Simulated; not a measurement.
# GdGa15O24 (cell with a defect): what the fields show

Input

```
crystal:
  lattice:
    - [-4.758272212, -1.5236597458, -5.647789082]
    - [-6.1387136056, 4.5709792375, -0.0036362686]
    - [1.3804413936, 6.0946389833, -5.6441528134]
  atoms:
    - { symbol: Gd, position: [0.6513369376, 0.6661267869, 0.6632391443], spin: 7.0 }
    - { symbol: Ga, position: [0.9013369376, 0.4161267869, 0.4132391443] }
    - { symbol: Ga, position: [0.1513369376, 0.1661267869, 0.1632391443] }
    - { symbol: Ga, position: [0.4013369376, 0.9161267869, 0.9132391443] }
    - { symbol: Ga, position: [0.5986630624, 0.0838732131, 0.0867608557] }
    - { symbol: Ga, position: [0.8486630624, 0.8338732131, 0.8367608557] }
    - { symbol: Ga, position: [0.0986630624, 0.5838732131, 0.5867608557] }
    - { symbol: Ga, position: [0.3486630624, 0.3338732131, 0.3367608557] }
    - { symbol: Ga, position: [0.4655860505, 0.7154504276, 0.3298086919] }
    - { symbol: Ga, position: [0.7155860505, 0.4654504276, 0.0798086919] }
    - { symbol: Ga, position: [0.9655860505, 0.2154504276, 0.8298086919] }
    - { symbol: Ga, position: [0.2155860505, 0.9654504276, 0.5798086919] }
    - { symbol: Ga, position: [0.7844139495, 0.0345495724, 0.4201913081] }
    - { symbol: Ga, position: [0.0344139495, 0.7845495724, 0.1701913081] }
    - { symbol: Ga, position: [0.2844139495, 0.5345495724, 0.9201913081] }
    - { symbol: Ga, position: [0.5344139495, 0.2845495724, 0.6701913081] }
    - { symbol: O, position: [0.5001417276, 0.4923260322, 0.7557909077] }
    - { symbol: O, position: [0.7501417276, 0.2423260322, 0.5057909077] }
    - { symbol: O, position: [0.0001417276, 0.9923260322, 0.2557909077] }
    - { symbol: O, position: [0.2501417276, 0.7423260322, 0.0057909077] }
    - { symbol: O, position: [0.7498582724, 0.2576739678, 0.9942090923] }
    - { symbol: O, position: [0.9998582724, 0.0076739678, 0.7442090923] }
    - { symbol: O, position: [0.2498582724, 0.7576739678, 0.4942090923] }
    - { symbol: O, position: [0.4998582724, 0.5076739678, 0.2442090923] }
    - { symbol: O, position: [0.4113006766, 0.9351414593, 0.1514690746] }
    - { symbol: O, position: [0.6613006766, 0.6851414593, 0.9014690746] }
    - { symbol: O, position: [0.9113006766, 0.4351414593, 0.6514690746] }
    - { symbol: O, position: [0.1613006766, 0.1851414593, 0.4014690746] }
    - { symbol: O, position: [0.8386993234, 0.8148585407, 0.5985309254] }
    - { symbol: O, position: [0.0886993234, 0.5648585407, 0.3485309254] }
    - { symbol: O, position: [0.3386993234, 0.3148585407, 0.0985309254] }
    - { symbol: O, position: [0.5886993234, 0.0648585407, 0.8485309254] }
    - { symbol: O, position: [0.0712500617, 0.5982023859, 0.819160726] }
    - { symbol: O, position: [0.3212500617, 0.3482023859, 0.569160726] }
    - { symbol: O, position: [0.5712500617, 0.0982023859, 0.319160726] }
    - { symbol: O, position: [0.8212500617, 0.8482023859, 0.069160726] }
    - { symbol: O, position: [0.1787499383, 0.1517976141, 0.930839274] }
    - { symbol: O, position: [0.4287499383, 0.9017976141, 0.680839274] }
    - { symbol: O, position: [0.6787499383, 0.6517976141, 0.430839274] }
    - { symbol: O, position: [0.9287499383, 0.4017976141, 0.180839274] }
  host:
    lattice:
      - [6.1387136056, -1.5236597458, 0.0036362686]
      - [6.1387136056, 1.5236597458, 0.0036362686]
      - [-1.3804413936, 0.0, 5.6441528134]
    atoms:
      - { symbol: Ga, position: [0.3412681378, 0.3412681378, 0.6854239181] }
      - { symbol: Ga, position: [0.6587318622, 0.6587318622, 0.3145760819] }
      - { symbol: Ga, position: [0.9094817609, 0.9094817609, 0.2046052577] }
      - { symbol: Ga, position: [0.0905182391, 0.0905182391, 0.7953947423] }
      - { symbol: O, position: [0.5037661201, 0.5037661201, 0.7440673647] }
      - { symbol: O, position: [0.4962338799, 0.4962338799, 0.2559326353] }
      - { symbol: O, position: [0.826778932, 0.826778932, 0.4372302488] }
      - { symbol: O, position: [0.173221068, 0.173221068, 0.5627697512] }
      - { symbol: O, position: [0.1652737762, 0.1652737762, 0.1095892123] }
      - { symbol: O, position: [0.8347262238, 0.8347262238, 0.8904107877] }
basis:
  ecutwfc: 420
  xc_grid: 2
kpoints:
  mp_grid: { grid: [2, 2, 2], shift: [0.5, 0.5, 0.5] }
hamiltonian:
  xc: pbesol
scf:
  occupations: { method: gaussian, width: 0.02 }
  lower_state_search: "off"
output:
  forces: true
  stress: false
  eigenvalues: true
  populations: true
  hubbard: { sites: [{ species: Gd, l: f }] }
  charged_corrections: { defect_position: [0.65133694, 0.66612679, 0.66323914] }
  write_density: true
  write_potential: true
  elf: true
  volumetric_format: npy
magnetization:
  spin_polarized: true
relax:
  adjacent_minimum: "off"
  f_tol: 0.03
  max_steps: 40
```

Command:

```sh
dft run input.yaml --threads 8 --pin off --max-ram 16384MiB --backend cpu --events-out ev --progress --plain --runs-dir out
```

The fields are those of the run's last geometry, not of the input's.

Spin-polarised.

All numbers below come from DFT PBEsol, scalar-relativistic, plane waves, PAW.

In a PAW calculation such maps are meaningful between the atoms, not at the nuclei.

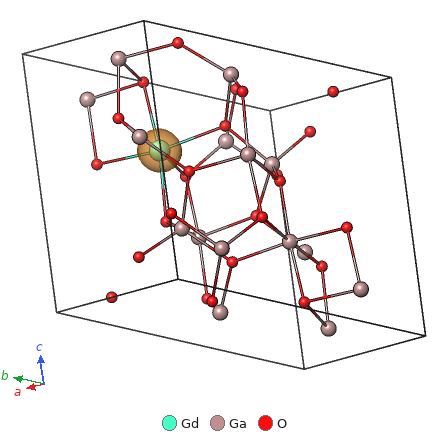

Figure 1. Isosurfaces of the spin density (up minus down) at +1.5 (orange) and −1.5 e/Å³ (purple), seen at an oblique angle. Sticks mark near contacts.

Which atoms carry the moments, and with what signs?

The spin density sits on Gd: +6.7 μB in one cell of 40 atoms: a single local moment. The cell of the calculation (40 atoms) carries 7.0 μB of net spin moment. Only one sign reaches the isovalue.

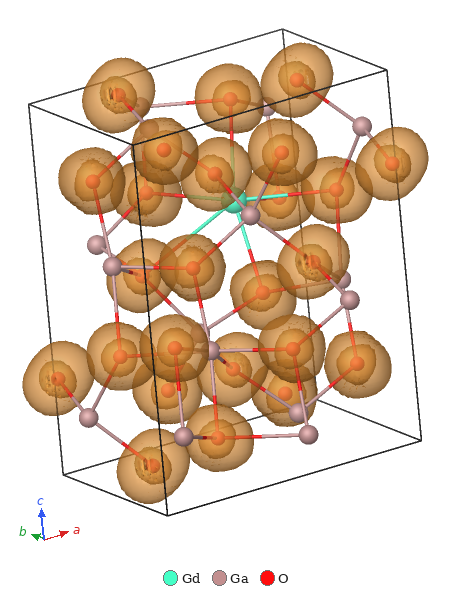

Figure 2. Isosurface of the ELF at 0.75 (orange), seen slightly off an axis. Only the valence region is drawn (cores and ρ < 0.01 e/Å³ removed). Sticks mark near contacts.

Identify the bonds, lone pairs and shells in this picture.

At this value the surface marks out 24 regions wrapped around O (the valence shell of each), counted in one cell of 40 atoms. Regions shared between cells count once.


Ga–O (1.81 Å): the ELF peaks at about 0.80 in the valence shell of O, 0.6 Å from its nucleus, and is about 0.40 at the midpoint. Gd–O (2.16 Å): the ELF peaks at about 0.85 in the valence shell of O, 0.6 Å from its nucleus, and drops to about 0.20 between the two atoms (no localised pair shows between them).

Metal or insulator at this level of theory?

It is gapped, with a Kohn–Sham gap of 3.2 eV on the k-point mesh, an upper bound to the gap of this method.

Time and hardware: the PBEsol relaxation behind this (40 atoms in its input) needed 2.7 min of wall time on 8 threads of Arm Neoverse V2, with a peak memory of 3.7 GiB. The machine was shared, so the time is rough. The program was a development build.
